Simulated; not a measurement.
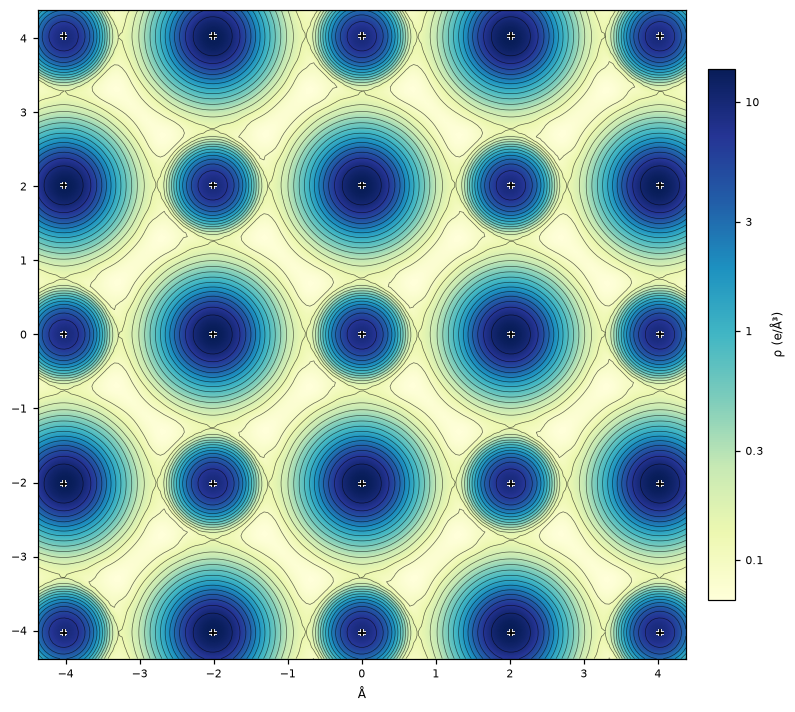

The valence charge density (pseudo) on a plane through atoms (crosses mark nuclei in the plane).

The calculation used an electronic-structure code, DFT PBE, scalar-relativistic, plane waves, PAW.

Candidates:
A. TiB₂, a = 3.03 Å, b = 3.03 Å, c = 3.22 Å, α = 90.00°, β = 90.00°, γ = 120.00°. Space group P6/mmm; computed without spin polarisation.
B. RbCl, a = 4.00 Å, b = 4.00 Å, c = 4.00 Å, α = 90.00°, β = 90.00°, γ = 90.00°. Space group Pm-3m.
C. LiF, a = 4.03 Å, b = 4.03 Å, c = 4.03 Å, α = 90.00°, β = 90.00°, γ = 90.00°. Space group Fm-3m; computed pressure about 2 GPa in this cell.

Which candidate gave the map?

Candidate C: LiF on the (010) plane of the conventional cell, which holds Li and F. Li–F (2.01 Å): the density is about 0.27 e/Å³ at the midpoint.

Run times: 3 timed runs behind this (inputs of 2 to 3 atoms) took 0.96 to 21 s of wall time each, on one thread of Arm Neoverse V1 (where recorded). Some hosts were shared with other jobs. The program was a development build.
